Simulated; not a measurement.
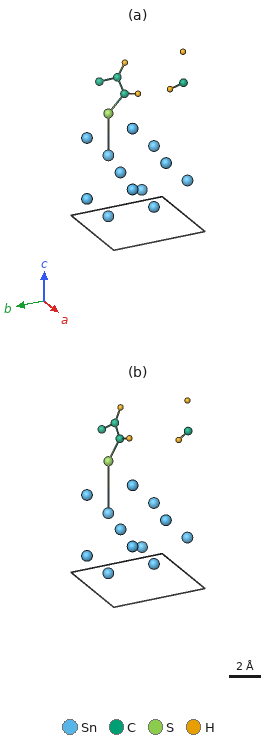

The structure of a slab of composition Sn12H4C4S (cut from the I4/mmm phase) before (top) and after (bottom) a constrained relaxation, at one scale.

The picture is a ball-and-stick view of the cell of the calculation, outlined in the plane, without the vacuum (origin shifted), seen from a free direction.

Case: 1 thiophene a cell, donor, over a top Sn site. The slab is the (1 1 0) face of Sn with thiophene on it. 4 atoms are held fixed.

These are results of DFT PBE+D3(BJ), scalar-relativistic, plane waves, PAW, not measurements. (plane-wave cutoff 420 eV; k-point mesh 3 × 3 × 1; occupations gaussian; smearing width 0.1 eV; no spin polarisation; dipole correction; atoms relaxed in a fixed cell; force threshold 0.04 eV/Å; at most 100 steps)

Describe what moved and what it gained.

The largest moves, 1.03 Å, are those of H atoms. By element the largest moves are H 1.03 Å, C 0.84 Å, S 0.65 Å, Sn 0.05 Å. The lattice vectors keep their values. Some distances before and after: S–Sn 2.940 → 3.646 Å, C–S 1.681 → 1.719 Å, C–C 1.400 → 1.423 Å, C–C 1.388 → 1.375 Å. Among the angles between lasting bonds that change: S–C–H 126.1° → 120.2°, C–S–C 96.7° → 92.4°, C–C–S 108.0° → 111.2°. The energy falls by 0.316 eV per cell of the calculation in 9 geometry steps. Largest force component: 1.6 eV/Å at the start, 0.014 eV/Å at the end.

Limits of the set-up: the periodic images lie only 6.8 Å apart, so the values are limited by the cell's size.

The PBE+D3(BJ) relaxation behind this (21 atoms in its input) took 2.4 min of wall time on 4 threads of Intel Xeon 6975P-C (Granite Rapids), with a peak memory of 3 GiB. Launch command: `dft run input.yaml --threads 4 --pin off --max-ram 10240MiB --backend cpu --events-out ev --progress --plain --runs-dir out`. The host was shared, and the program was a development build.
